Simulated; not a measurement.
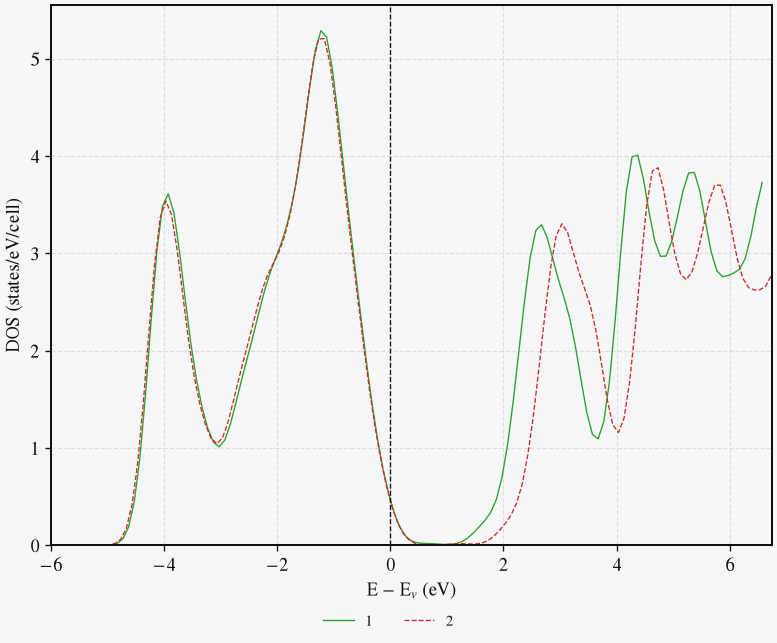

Total densities of states of wurtzite CdTe, space group P6_3mc, 4 atoms in the cell (a = 4.633 Å, c = 7.602 Å (hexagonal axes)), by two methods on the same cell. The DOS curves are built from the levels of the k mesh with Gaussians 0.55 eV wide, which also blur the band edges; ripples of that width can come from the mesh. Each is counted from its own valence-band top.

Question: Which curve is which? The methods: PBE, r2SCAN.

Answer: 1 is PBE; 2 is r2SCAN. PBE gives a gap of 0.69 eV and r2SCAN gives a gap of 1.21 eV.

Settings. PBE: all-electron LAPW, no spin polarisation, no spin-orbit coupling, 7×7×4 k mesh, Fermi-Dirac smearing of 0.05 eV. r2SCAN: all-electron LAPW, no spin polarisation, no spin-orbit coupling, 7×7×4 k mesh, Fermi-Dirac smearing of 0.05 eV.

Gaps are the smallest over all k points computed. Spin-orbit coupling is left out, which matters for Te. LDA, GGA and most meta-GGA functionals understate gaps. The usual form of CdTe is zincblende.

Wall times with 4 atoms in the input: PBE band structure, 50 s; r2SCAN band structure, 55 s. They ran on 2 threads of Arm Neoverse V1. This isn't a like-for-like benchmark. The hosts were shared, and the program was a development build.
